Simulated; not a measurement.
Mo22S43 (cell charge −1, with a compensating background) (cell with a defect)

Mo22S43 (cell charge −1, with a compensating background) (cell with a defect), 65 atoms, a = 8.43 Å, b = 11.48 Å, c = 14.81 Å, α = 90.00°, β = 90.00°, γ = 93.00°.

Spin-polarised.

The calculation used DFT PBE, scalar-relativistic, plane waves, PAW.

In a PAW calculation such maps are meaningful between the atoms, not at the nuclei.

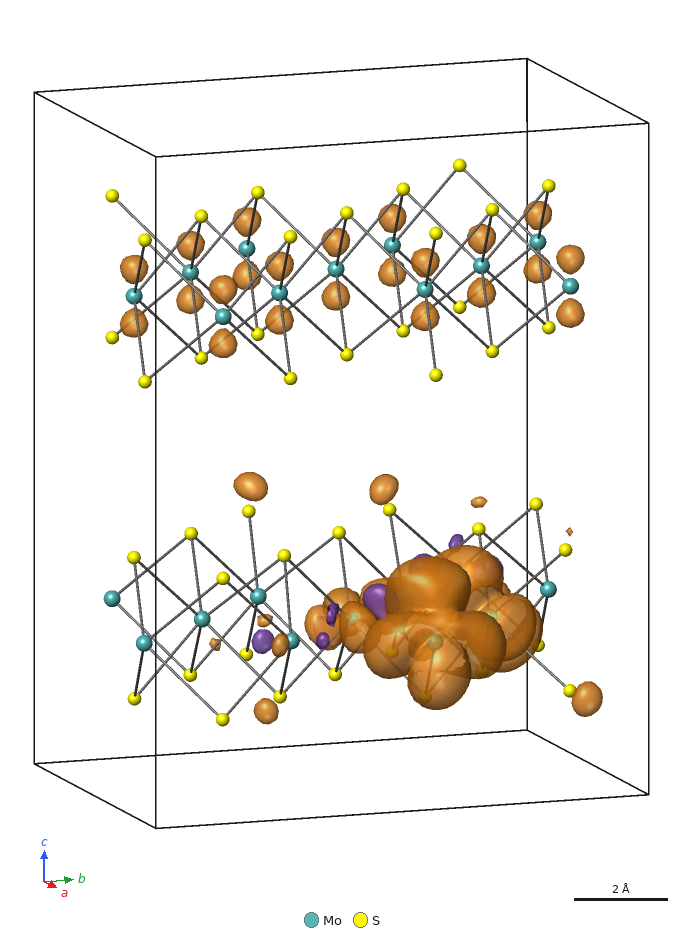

Figure 1. Isosurfaces of the magnetisation density (up minus down) at +0.008 (orange) and −0.008 e/Å³ (purple), seen slightly off an axis. Sticks mark near contacts.

Q: Where is the spin, and how is it ordered?

A: The largest spin moments sit on Mo: +0.3 μB in one cell of 65 atoms: with much of the spin spread outside that site. The cell of the calculation (65 atoms) carries 1.0 μB of net spin moment.

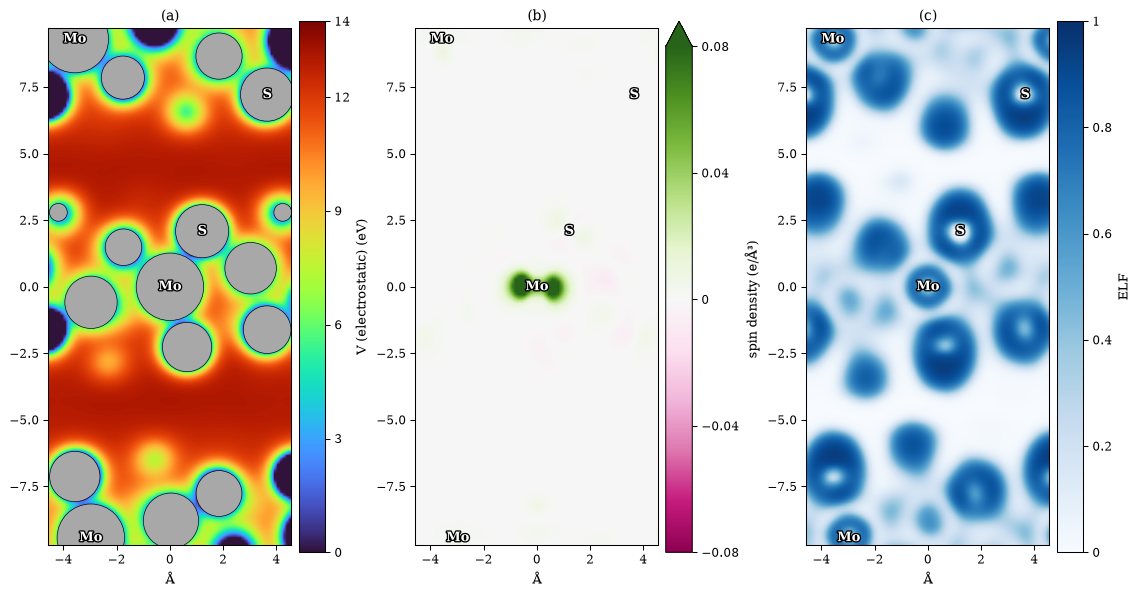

Figure 2. (a) electrostatic potential (local pseudopotential plus Hartree) felt by an electron; (b) spin density; (c) ELF on the (011̄) plane of the calculation cell. Grey discs cover the atomic cores in the potential map.

Q: Describe what can be read from this map.

A: The section cuts through Mo and S sites.
Atoms just off the plane (Mo, 0.7 Å away and S, 0.3 Å away) can leave unmarked features too.
Mo–S (2.41 Å): the ELF peaks at about 0.85 in the valence shell of S, 0.8 Å from its nucleus, and is about 0.45 at the midpoint.
The features right at Mo lie inside the PAW spheres, where the map follows smoothed inner orbitals and isn't to be read closely.

Outside the cores the potential energy rises away from the atoms and is highest about 2.2 Å from the nearest atoms; its zero is arbitrary.

Cost: the PBE relaxation behind this (65 atoms in its input) took 6.9 min of wall time on 8 threads of Intel Xeon 6975P-C (Granite Rapids), with a peak memory of 16 GiB. The command was `dft run input.yaml --threads 8 --pin off --max-ram 20480MiB --backend cpu --events-out ev --progress --plain --runs-dir out`. The host was shared, so the time is rough. The program was a development build.
